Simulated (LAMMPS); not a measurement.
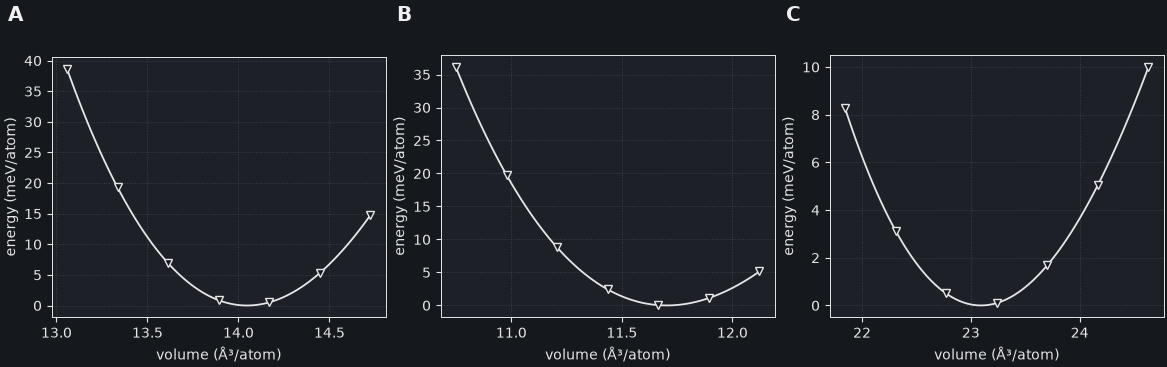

Each panel shows the energy against volume for one of these solids: Cu, P6_3/mmc (No. 194); Mg, P6_3/mmc (No. 194); V, Im-3m (No. 229).

How it was computed, with LAMMPS 22 Jul 2025 update 4: interatomic potential or force field; energies at scaled volumes of the given cell, shape and fractions fixed unless a setting frees them, counted from the fit's minimum, third-order Birch-Murnaghan fit.

Q: Which panel belongs to which solid?

A: A is V (energy from 0.51 meV/atom to 38.71 meV/atom, V0 14.05 Å³/atom, B0 157 GPa); B is Cu (energy from 0.05 meV/atom to 36.09 meV/atom, V0 11.7 Å³/atom, B0 120 GPa); C is Mg (energy from 0.10 meV/atom to 9.99 meV/atom, V0 23.09 Å³/atom, B0 35.3 GPa).

For Cu, limits of the calculation: the atomic fractions, and in a volume scan the shape, are frozen while scaling, which makes layered, chain and framework solids too stiff.

For Mg, limits of the calculation: the atomic fractions, and in a volume scan the shape, are frozen while scaling, which makes layered, chain and framework solids too stiff.

Timing: 3 timed runs behind this needed 0.1 to 0.15 s of wall time each, on one thread of various Arm Neoverse and Intel Xeon processors. Launch command of the longest: `lmp -in in.lammps -log none -nocite`. The hosts were shared with other jobs.
